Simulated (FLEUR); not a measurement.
## Energy of MgO along an even scaling of the cell

System: MgO (Fm-3m, 2 atoms in the cell).
Method: Kohn-Sham DFT of a periodic cell, PBE, all-electron, no spin polarisation (FLEUR MaX-R8.1 (later development tree)).

The 7 runs differ only in the geometry, by an even scaling of the cell at fixed fractional positions. The structure derives from a Materials Project entry.

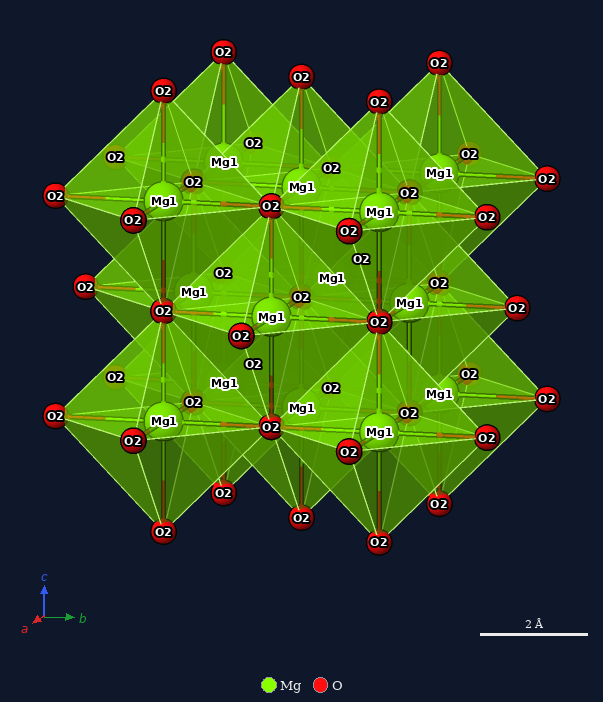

Figure 1. The structure of run 4 (polyhedral view of the cell 4 times as large as that of the calculation, set on its symmetry axes, seen slightly off an axis; polyhedra are completed across the faces of the cell; atoms are numbered from 1 in the order of the input).

### Input of run 4
```
<?xml version="1.0" encoding="UTF-8" standalone="no"?>
<fleurInput fleurInputVersion="0.39">
   <comment>
      MgO                                                                                                 
   </comment>
   <calculationSetup>
      <cutoffs Kmax="4.35" Gmax="13.5" GmaxXC="13.5" numbands="0"/>
      <scfLoop itmax="60" minDistance="0.00001" maxIterBroyd="15" imix="Anderson" alpha="0.05" precondParam="0.0" spinf="2.0" sdNocoIR="T"/>
      <coreElectrons ctail="T" frcor="F" kcrel="0" coretail_lmax="0"/>
      <xcFunctional name="pbe" relativisticCorrections="F"/>
      <magnetism jspins="1"/>
      <soc l_soc="F" theta="0.0" phi="0.0" spav="F"/>
      <expertModes spex="0" secvar="F"/>
      <geometryOptimization l_f="T" forcealpha="1.0" forcemix="BFGS" epsdisp="0.0005" epsforce="0.0002"/>
      <ldaU l_linMix="F" mixParam="0.05" spinf="1.0"/>
   </calculationSetup>
   <cell>
      <bzIntegration valenceElectrons="16.0" mode="hist" fermiSmearingEnergy="0.00183747">
         <kPointListSelection listName="default-1"/>
         <!-- k-points included here -->
         <xi:include xmlns:xi="http://www.w3.org/2001/XInclude" href="kpts.xml"> </xi:include>
      </bzIntegration>
      <!-- symmetry operations included here -->
      <xi:include xmlns:xi="http://www.w3.org/2001/XInclude" href="sym.xml"> </xi:include>
      <bulkLattice scale="1.0">
         <bravaisMatrix>
            <row-1>    0.0000000000000000     3.9627583151077737     3.9627583151077737</row-1>
            <row-2>    3.9627583151077737     0.0000000000000000     3.9627583151077737</row-2>
            <row-3>    3.9627583151077737     3.9627583151077737     0.0000000000000000</row-3>
         </bravaisMatrix>
      </bulkLattice>
   </cell>
   <atomSpecies>
      <species name="Magnesium (Mg)" element="Mg" atomicNumber="12">
         <mtSphere radius="1.91" gridPoints="651" logIncrement="0.017"/>
         <atomicCutoffs lmax="8" lnonsphr="6"/>
         <electronConfig flipSpins="F">
            <coreConfig>(1s1/2)</coreConfig>
            <valenceConfig>(2s1/2) (2p1/2) (2p3/2) (3s1/2)</valenceConfig>
         </electronConfig>
         <energyParameters s="3" p="2" d="3" f="4"/>
         <lo type="SCLO" l="0" n="2" eDeriv="0"/>
         <lo type="HELO" l="1" n="3" eDeriv="0"/>
         <lo type="HELO" l="1" n="3" eDeriv="1"/>
         <lo type="SCLO" l="2" n="3" eDeriv="2"/>
         <lo type="SCLO" l="3" n="4" eDeriv="2"/>
      </species>
      <species name="Oxygen (O)" element="O" atomicNumber="8">
         <mtSphere radius="1.65" gridPoints="563" logIncrement="0.019"/>
         <atomicCutoffs lmax="8" lnonsphr="6"/>
         <electronConfig flipSpins="F">
            <coreConfig>(1s1/2)</coreConfig>
            <valenceConfig>(2s1/2) (2p1/2) (2p3/2)</valenceConfig>
            <stateOccupation state="(2p1/2)" spinUp="0.666667" spinDown="0.666667"/>
            <stateOccupation state="(2p3/2)" spinUp="1.333333" spinDown="1.333333"/>
         </electronConfig>
         <energyParameters s="2" p="2" d="3" f="4"/>
         <lo type="SCLO" l="0" n="2" eDeriv="2"/>
         <lo type="SCLO" l="1" n="2" eDeriv="2"/>
         <lo type="SCLO" l="2" n="3" eDeriv="2"/>
      </species>
   </atomSpecies>
   <atomGroups>
      <atomGroup species="Magnesium (Mg)">
         <relPos label="                   1">.0000000000 .0000000000 .0000000000</relPos>
         <force calculate="T" relaxXYZ="TTT"/>
      </atomGroup>
      <atomGroup species="Oxygen (O)">
         <relPos label="                   2">1.000/2.000 1.000/2.000 1.000/2.000</relPos>
         <force calculate="T" relaxXYZ="TTT"/>
      </atomGroup>
   </atomGroups>
   <output dos="F" band="F" slice="F">
      <checks vchk="F" cdinf="F"/>
      <bandDOS minEnergy="-.5*Htr" maxEnergy="0.5*Htr" sigma="0.015" storeEVData="T"/>
      <vacuumDOS vacdos="F" integ="F" star="F" nstars="0" locx1="0.0" locy1="0.0" locx2="0.0" locy2="0.0" nstm="0" tworkf="0.0"/>
      <unfoldingBand unfoldBand="F" supercellX="1" supercellY="1" supercellZ="1"/>
      <plotting iplot="0" polar="F">
         <plot TwoD="T" vec1="  1.0  0.0  0.0" vec2="  0.0  1.0  0.0" vec3="  0.0  0.0  1.0" zero="  0.0  0.0  0.0" file="plot"/>
      </plotting>
      <chargeDensitySlicing numkpt="0" minEigenval="0.0" maxEigenval="0.0" nnne="0" pallst="F"/>
      <specialOutput eonly="F"/>
      <moessbauerParams electricFieldGradient="T" isomerShift="T" coreHyperfine="T" valenceHyperfine="T"/>
      <magneticCircularDichroism mcd="F" energyLo="-10.0" energyUp="0.0"/>
   </output>
  <!-- We include the file relax.xml here to enable relaxations (see documentation) -->
  <xi:include xmlns:xi="http://www.w3.org/2001/XInclude" href="relax.xml"> <xi:fallback/> </xi:include>
</fleurInput>
```

Command:
```bash
inpgen -f crystal.txt -profile fastHighL; fleur_MPI
```

Lattice vectors (Å) and fractional positions of run 4:
```
   0.000000    2.097001    2.097001
   2.097001    0.000000    2.097001
   2.097001    2.097001    0.000000
Mg  0.000000  0.000000  0.000000
O   0.500000  0.500000  0.500000
```

Run 5 has the same physical settings and fractional positions; its lattice vectors (Å) are:
```
   0.000000    2.110889    2.110889
   2.110889    0.000000    2.110889
   2.110889    2.110889    0.000000
```

### Results, with one run withheld

```tsv
run	volume per atom (Å³)	free energy per atom, from the lowest run given (meV)	gap on the mesh (eV)
1	8.668	51.64	5.50
2	8.853	32.29	5.27
3	9.037	17.86	5.06
4	9.221	7.91	4.86
5	9.406	?	?
6	9.590	0.00	4.48
7	9.775	1.06	4.30
```

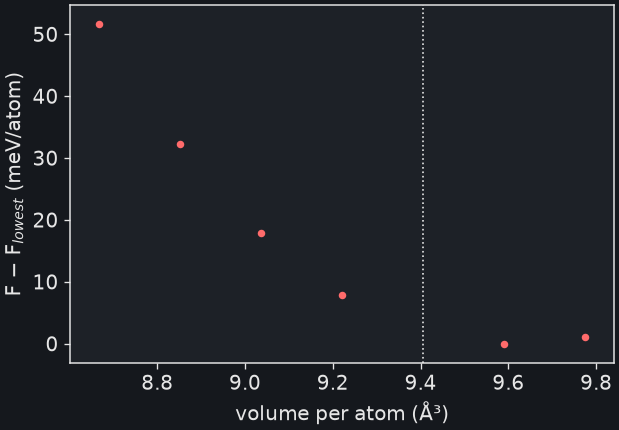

Figure 2. Free energy per atom of the runs given; the dotted line marks run 5.

What should run 5 give?

A cubic polynomial in V^(−2/3) (the Birch–Murnaghan form), fitted to the 6 runs given, misses them by at most 0.07 meV per atom. With x = V^(−2/3) − 0.22814 Å⁻², it reads F = 9.9589 + 2879.9 x + 2.0676e+05 x² + 82887 x³ (meV per atom). At run 5 it gives 2.10 meV per atom, and the run itself gives 2.20. The fit has its minimum at 9.616 Å³ per atom, where V d²F/dV² gives 149 GPa: the bulk modulus at this level, since symmetry fixes the shape and the positions. The gap on the mesh goes, without turning, from 5.50 eV in run 1 to 4.30 eV in run 7; run 5 has 4.67 eV. These are gaps of this functional on this mesh, which can miss the band edges; they aren't the measured gap.

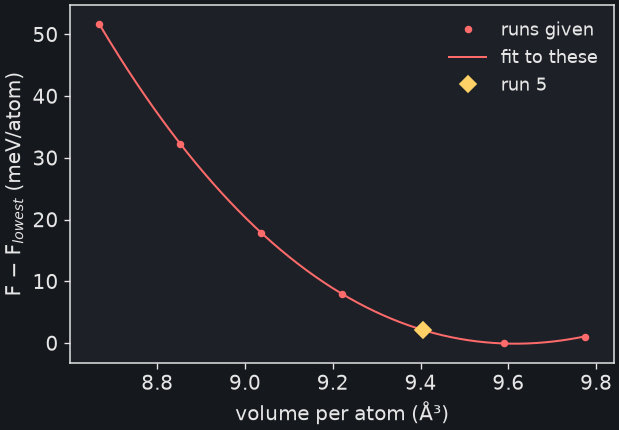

Figure 3. The fit and the withheld run.

### Output (run 5)
```
Welcome to FLEUR        (www.flapw.de)
      MaX-Release 8.1          (www.max-centre.eu)

 ========== k-point set info ==========
 Selected k-point list: default-1
 k-point list type: mesh
 11 x 11 x 11
 Number of k points: 56

 ------------Calculation Setup---------------------------
 Number of MPI-tasks      :            1
 Number of PE/node        :            1
 Number of OMP-threads    :            1
 Most efficient MPI parallelization for:
           1           2           4           7           8          14          28          56
 Additional eigenvalue parallelization possible
 Number of basis functions:          260
 Approximate size of matrices (H+S) per k-point:         0.001 GB
 --------------------------------------------------------

 Iteration:     1   Distance:      25.57623477 me/bohr^3

 Iteration:     2   Distance:      21.85747123 me/bohr^3

 Iteration:     3   Distance:       7.12042946 me/bohr^3

 Iteration:     4   Distance:       4.53028091 me/bohr^3

 Iteration:     5   Distance:       0.61846957 me/bohr^3

 Iteration:     6   Distance:       1.18889706 me/bohr^3

 Iteration:     7   Distance:       0.07508517 me/bohr^3

 Iteration:     8   Distance:       0.07652207 me/bohr^3

 Iteration:     9   Distance:       0.03068460 me/bohr^3

 Iteration:    10   Distance:       0.00115703 me/bohr^3

 Iteration:    11   Distance:       0.00114028 me/bohr^3

 Iteration:    12   Distance:       0.00011859 me/bohr^3

 Iteration:    13   Distance:       0.00004229 me/bohr^3

 Iteration:    14   Distance:       0.00000356 me/bohr^3

 ********************************************************************
 Run finished successfully
 Stop message:
   all done
 ********************************************************************
```

Wall time of the runs with 2 atoms in the input: PBE equation of state (6 runs), 14 to 16 s each; PBE single point, 30 s. They ran on one thread of Arm Neoverse V1. Each time covers all that its run computed. The hosts were shared with other jobs, which can slow a run.
